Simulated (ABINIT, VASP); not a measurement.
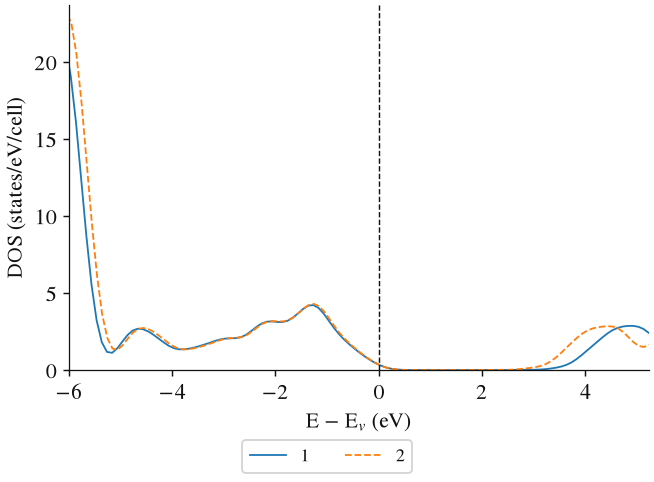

Total densities of states of wurtzite ZnS, space group P6_3mc (No. 186), 4 atoms in the cell (a = 3.811 Å, c = 6.234 Å (hexagonal axes)), by two methods on the same cell. The DOS curves are built from the levels of the k mesh with Gaussians 0.55 eV wide, which also blur the band edges; ripples of that width can come from the mesh. Each is counted from its own valence-band top.

Which curve is which? The methods: PBE (VASP), r2SCAN (ABINIT).

Answer. 1 is r2SCAN (ABINIT); 2 is PBE (VASP). r2SCAN (ABINIT) gives a gap of 2.80 eV and PBE (VASP) gives a gap of 2.25 eV.

Settings. r2SCAN (ABINIT): JTH PAW PBE v2.0, no spin polarisation, no spin-orbit coupling, 8×8×5 k mesh, 707 eV cutoff, Fermi-Dirac smearing of 0.05 eV (ABINIT). PBE (VASP): VASP PAW PBE potentials, release 64 (Zn_sv_GW, S_GW), no spin polarisation, no spin-orbit coupling, 8×8×5 k mesh, 600 eV cutoff, Fermi-Dirac smearing of 0.05 eV (VASP).

Gaps are the smallest over all k points computed. The two runs differ in program as well. LDA, GGA and most meta-GGA functionals understate gaps. The usual form of ZnS is zincblende, though both occur. r2SCAN (ABINIT): the PAW data sets were made with another functional.

Wall times: r2SCAN band structure in ABINIT, 16 min on one thread of Arm Neoverse V1. The times give a sense of scale, and aren't a controlled comparison. The hosts were shared with other jobs, which can slow a run.
